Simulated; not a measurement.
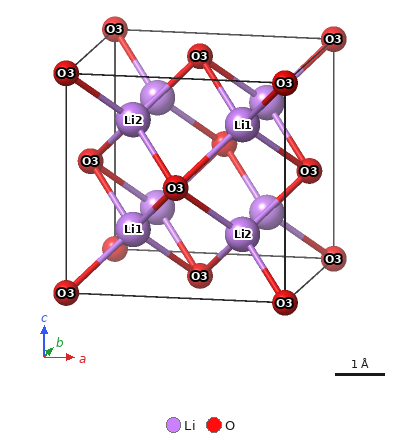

Figure 1. The input geometry of run 1 (ball-and-stick view of the cell 4 times as large as that of the calculation, set on its symmetry axes, seen slightly off an axis; atoms are numbered from 1 in the order of the input).

**Two runs on Li₂O**

System: Li₂O (3 atoms in the cell).
Method of run 1: DFT LDA, scalar-relativistic, plane waves, PAW, no spin polarisation.

The structure derives from an entry of the Crystallography Open Database. Text and figures count atoms from 1; the logs count them from 0 in places.

### Input, run 1
```yaml
crystal:
  lattice:
    - [0.0, 2.3095, 2.3095]
    - [2.3095, 0.0, 2.3095]
    - [2.3095, 2.3095, 0.0]
  atoms:
    - { symbol: Li, position: [0.25, 0.25, 0.25] }
    - { symbol: Li, position: [0.75, 0.75, 0.75] }
    - { symbol: O, position: [0.0, 0.0, 0.0] }
basis:
  ecutwfc: 420
kpoints:
  mp_grid: { grid: [10, 10, 10] }
hamiltonian:
  xc: lda
scf:
  occupations: { method: gaussian, width: 0.05 }
output:
  forces: true
  stress: true
  eigenvalues: true
```

Hardware: 1 thread of an Arm (aarch64) CPU, shared host.

### Output, shortened to warnings, some set-up lines, iterations and results (run 1)
```
Basis set: ecut = 420 eV, 531 PW (Γ)
Symmetry: 48 space group operations
k-points: 47 of 1000
Initial density: superposition of atomic densities (neutral atoms: chi_scale 0, normalization atom), corrected by the library's trained network
[...]
SCF iter   1: F=—  HF=-961.902541 eV  |F-HF|=—  |Δ(HF+E_count)|=         —  Δρ=1.60e-2  dr2=5.54e-2  ethr=1.77e-3  ⟨swp⟩=4.0  Hψ=2623  notcnv=0
SCF iter   2: F=—  HF=-961.881287 eV  |F-HF|=—  |Δ(HF+E_count)|=   2.13e-2  Δρ=5.29e-3  dr2=6.52e-3  ethr=4.61e-4  ⟨swp⟩=2.0  Hψ=1005  notcnv=0
SCF iter   3: F=—  HF=-961.878097 eV  |F-HF|=—  |Δ(HF+E_count)|=   3.19e-3  Δρ=6.21e-4  dr2=5.15e-5  ethr=5.43e-5  ⟨swp⟩=2.3  Hψ=876  notcnv=0
SCF iter   4: F=—  HF=-961.878075 eV  |F-HF|=—  |Δ(HF+E_count)|=   2.18e-5  Δρ=4.96e-5  dr2=6.14e-7  ethr=4.29e-7  ⟨swp⟩=1.8  Hψ=594  notcnv=0
SCF iter   5: F=-961.878075 eV  HF=-961.878075 eV  |F-HF|=4.77e-9  |Δ(HF+E_count)|=   5.30e-8  Δρ=9.39e-6  dr2=1.11e-8  ethr=5.11e-9  ⟨swp⟩=2.1  Hψ=616  notcnv=0
SCF iter   6: F=-961.878075 eV  HF=-961.878075 eV  |F-HF|=7.03e-11  |Δ(HF+E_count)|=  2.87e-10  Δρ=8.94e-7  dr2=1.15e-10  ethr=9.28e-11  ⟨swp⟩=1.9  Hψ=1381  notcnv=0
SCF 1 converged in 6 iterations: F = -961.878075 eV  dr2 = 1.15e-10
SCF converged after 6 iterations
Free energy (F): -961.878075 eV
Harris-Foulkes:  -961.878075 eV  (|F-HF|=7.03e-11)
Internal energy: -961.878075 eV  (E = F + TS)
E sigma→0 (E₀):  -961.878075 eV
Fermi energy:    4.960422 eV
--- Per-component energies (eV) ---
  E_band       = -173.209881
  E_kinetic    = 220.998300
  E_local      = -566.404420  (includes V_loc(G=0)·N_el)
  E_nonlocal   = -15.765148
  E_hartree    = 185.595660
  E_xc         = -95.649441
  E_vxc        = -123.434672  (∫ρ·V_xc dr)
  E_paw        = -184.259919  (= ΣΔE_a)
  E_vpaw       = -59.798119  (= ΣTr[D̂ρ^β])
  E_aug_tail   = 0.002667  (compensation charges beyond the density's cutoff)
  E_ewald      = -506.492696
  E_core_change = 0.096921  (= ΣΔE_core)
  E_smearing   = -0.000000  (= −TS)
  E_closure    = -0.000000  (closes the sum)
  Σ components = -961.878075   (vs F -961.878075, Δ=0.00e0)
--- Forces (eV/Å), atoms counted from 1 ---
  atom   1  Li     0.00000000    -0.00000000     0.00000000
  atom   2  Li     0.00000000    -0.00000000    -0.00000000
  atom   3  O     -0.00000000     0.00000000     0.00000000
  max |Σ_I F_I| component: 8.33e-17 eV/Å
--- Stress (GPa, compression-positive) ---
       -6.589913       0.000000      -0.000000
        0.000000      -6.589913      -0.000000
       -0.000000      -0.000000      -6.589913
  P = ⅓ Tr σ = -6.5899 GPa (-65.899 kbar)
```

For run 2 the input was changed thus:
```diff
-  mp_grid: { grid: [10, 10, 10] }
+  mp_grid: { grid: [8, 8, 8] }
```

What does this change do to the results?

The free energy of run 2 is 0.04 meV per atom lower, which measures how much it depends on this numerical setting. The number of SCF iterations is the same. The irreducible k-points go from 47 to 29.

### Output, shortened to warnings, some set-up lines, iterations and results (run 2)
```
Basis set: ecut = 420 eV, 531 PW (Γ)
Symmetry: 48 space group operations
k-points: 29 of 512
Initial density: superposition of atomic densities (neutral atoms: chi_scale 0, normalization atom), corrected by the library's trained network
[...]
SCF iter   1: F=—  HF=-961.902670 eV  |F-HF|=—  |Δ(HF+E_count)|=         —  Δρ=1.60e-2  dr2=5.53e-2  ethr=1.77e-3  ⟨swp⟩=4.2  Hψ=1628  notcnv=0
SCF iter   2: F=—  HF=-961.881405 eV  |F-HF|=—  |Δ(HF+E_count)|=   2.13e-2  Δρ=5.27e-3  dr2=6.46e-3  ethr=4.61e-4  ⟨swp⟩=2.0  Hψ=617  notcnv=0
SCF iter   3: F=—  HF=-961.878228 eV  |F-HF|=—  |Δ(HF+E_count)|=   3.18e-3  Δρ=6.22e-4  dr2=5.13e-5  ethr=5.39e-5  ⟨swp⟩=2.2  Hψ=544  notcnv=0
SCF iter   4: F=—  HF=-961.878206 eV  |F-HF|=—  |Δ(HF+E_count)|=   2.26e-5  Δρ=5.03e-5  dr2=6.34e-7  ethr=4.28e-7  ⟨swp⟩=1.8  Hψ=369  notcnv=0
SCF iter   5: F=-961.878206 eV  HF=-961.878206 eV  |F-HF|=5.24e-9  |Δ(HF+E_count)|=   5.33e-8  Δρ=9.61e-6  dr2=1.17e-8  ethr=5.29e-9  ⟨swp⟩=2.1  Hψ=372  notcnv=0
SCF iter   6: F=-961.878206 eV  HF=-961.878206 eV  |F-HF|=6.30e-11  |Δ(HF+E_count)|=  3.71e-11  Δρ=8.66e-7  dr2=1.08e-10  ethr=9.75e-11  ⟨swp⟩=1.9  Hψ=852  notcnv=0
SCF 1 converged in 6 iterations: F = -961.878206 eV  dr2 = 1.08e-10
SCF converged after 6 iterations
Free energy (F): -961.878206 eV
Harris-Foulkes:  -961.878206 eV  (|F-HF|=6.30e-11)
Internal energy: -961.878206 eV  (E = F + TS)
E sigma→0 (E₀):  -961.878206 eV
Fermi energy:    4.960439 eV
--- Per-component energies (eV) ---
  E_band       = -173.209841
  E_kinetic    = 220.995919
  E_local      = -566.404286  (includes V_loc(G=0)·N_el)
  E_nonlocal   = -15.763054
  E_hartree    = 185.595669
  E_xc         = -95.648856
  E_vxc        = -123.433903  (∫ρ·V_xc dr)
  E_paw        = -184.260490  (= ΣΔE_a)
  E_vpaw       = -59.798704  (= ΣTr[D̂ρ^β])
  E_aug_tail   = 0.002667  (compensation charges beyond the density's cutoff)
  E_ewald      = -506.492696
  E_core_change = 0.096921  (= ΣΔE_core)
  E_smearing   = -0.000000  (= −TS)
  E_closure    = -0.000000  (closes the sum)
  Σ components = -961.878206   (vs F -961.878206, Δ=0.00e0)
--- Forces (eV/Å), atoms counted from 1 ---
  atom   1  Li     0.00000000    -0.00000000     0.00000000
  atom   2  Li     0.00000000    -0.00000000     0.00000000
  atom   3  O     -0.00000000     0.00000000     0.00000000
  max |Σ_I F_I| component: 5.55e-17 eV/Å
--- Stress (GPa, compression-positive) ---
       -6.588003       0.000000      -0.000000
       -0.000000      -6.588003       0.000000
       -0.000000      -0.000000      -6.588003
  P = ⅓ Tr σ = -6.5880 GPa (-65.880 kbar)
```

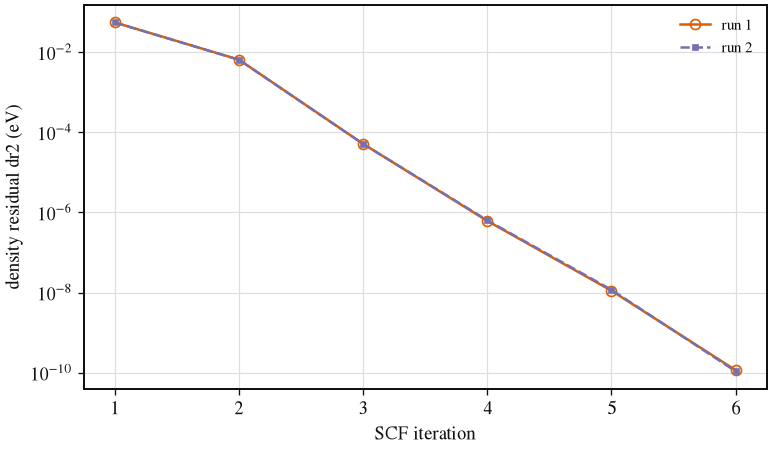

Figure 2. Convergence of the two runs: density residual dr2 against the SCF iteration. Run 1 takes 6 iterations in all, and run 2 takes 6.

### The two runs side by side

| quantity | run 1 | run 2 |
| --- | --- | --- |
| outcome | converged | converged |
| free energy per atom (eV) | −320.6260 | −320.6261 |
| gap on the mesh (eV) | 4.81 | 4.81 |
| pressure (GPa) | −6.59 | −6.59 |
| largest force (eV/Å) | 0.000 | 0.000 |
| SCF iterations | 6 | 6 |
| irreducible k-points | 47 | 29 |
| plane waves at Γ | 531 | 531 |
| wall time (shared host) | 0.95 s | 0.71 s |

For both runs: The cell is under a tension of 6.6 GPa at this level, so it is not at its volume of zero pressure.
